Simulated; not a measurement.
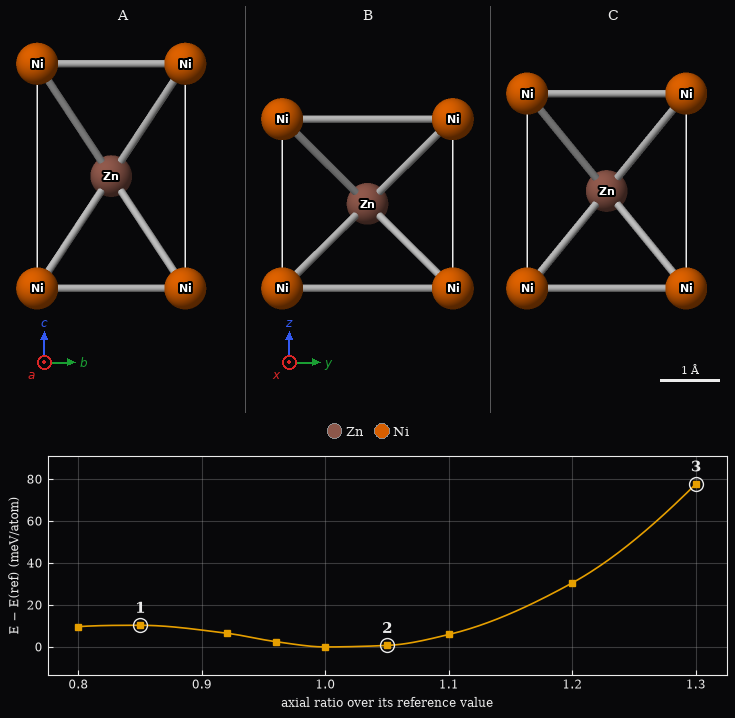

Crystalline ZnNi (P4/mmm): the ratio of the cell's length along z to its lengths across, counted as 1 for the reference, is changed at fixed volume (a c/a path), with the atoms kept at their fractional coordinates. x, y and z are the Cartesian axes of the input. The frames are shuffled; the numbered points of the plot belong to them. A ball-and-stick model of the cell of the calculation, seen along the a axis.

Theory: DFT r2SCAN, scalar-relativistic, plane waves, PAW. (plane-wave cutoff 500 eV; k-point mesh 20 × 20 × 16; occupations gaussian; smearing width 0.15 eV; no spin polarisation). Energies (free energies at the smearing named) are counted from the cell as listed in its source, which wasn't relaxed.

**Match the frames to the points.**

Point 1 is frame B (the relative ratio 0.85, 10.3 meV/atom); 2 is frame C (the relative ratio 1.05, 0.7 meV/atom); 3 is frame A (the relative ratio 1.30, 77.7 meV/atom). The lowest computed point lies at the relative ratio 1.00 (0.0 meV/atom). At the ends of the scan the energy is 9.7 meV/atom (0.80) and 77.7 meV/atom (1.30). The unrelaxed reference is under a pressure of −7.9 GPa. The distortion keeps the space group P4/mmm. At the relative ratio 1.30 the cell of the drawing goes a 2.754 → 2.524 Å, b 2.754 → 2.524 Å, c 3.214 → 3.828 Å.

Limits of the set-up: an element that often carries a moment was run without spin polarisation.

Timing: 9 of the runs behind this (r2SCAN single point; inputs of 2 atoms) needed 40 to 54 s of wall time each (median 51 s), on one thread of Arm Neoverse V1. Launch command: `dft run input.yaml --threads 1 --pin off --max-ram 2560MiB --backend cpu --events-out ev --progress --plain --runs-dir out`. The hosts were shared, and the program was a development build.
